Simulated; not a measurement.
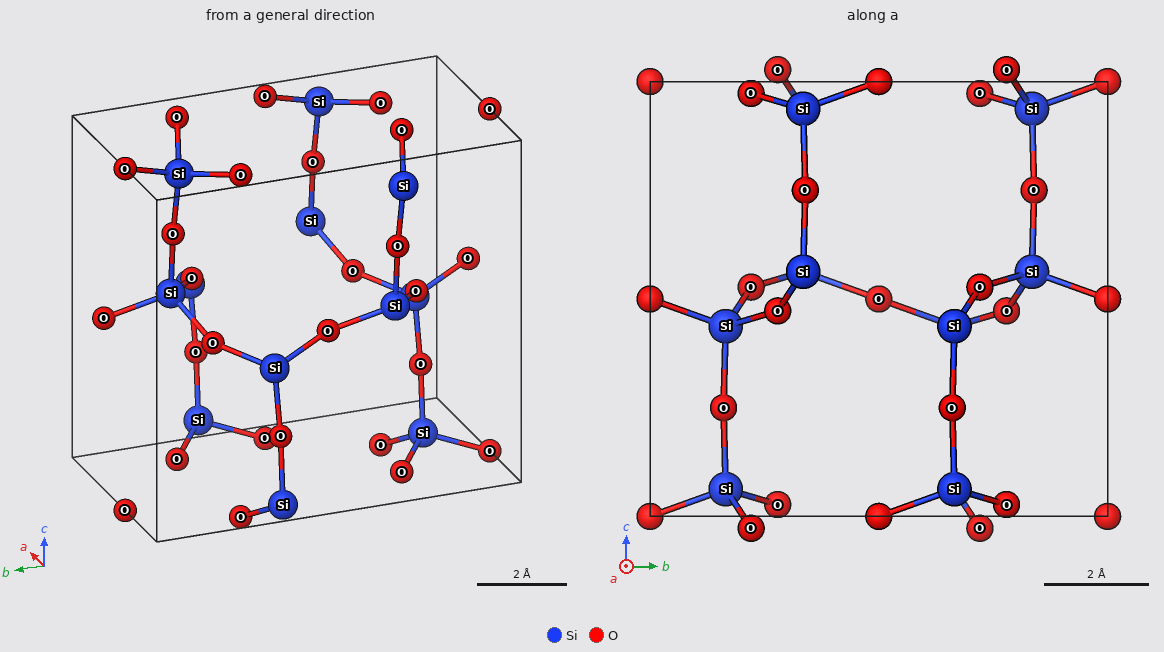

The crystal in a ball-and-stick representation, seen from a general direction and along the a axis. The conventional unit cell is drawn as a box.

The lattice constants are a = 5.08 Å, b = 8.87 Å, c = 8.43 Å, α = 90.00°, β = 90.00°, γ = 90.00°.

> Read off the composition.

SiO₂. The cell holds 8 Si, 16 O, counting shared atoms by their share.

> Lattice type?

Base-centred orthorhombic.

> Which atoms are bonded to O?

Two Si at about 1.6 Å.

> Give the coordination environment of Si.

Four O in a tetrahedral arrangement at about 1.6 Å.

> Describe the connectivity.

The bonds build a three-dimensional framework.

The model was built from a structure listed in the Materials Project. Earlier steps of the study, as a rule a relaxation of our own, may have changed the cell and positions, so they can lie some per cent off the listed ones. The program was used for an electronic-structure calculation on it.

The run behind this (12 atoms in its input, 3 SCF iterations) took 2.6 min of wall time on 2 threads of Intel Xeon at 2.5 GHz (Skylake/Cascade Lake), with a peak memory of 0.64 GiB. The host was shared with other jobs. The program was a development build.
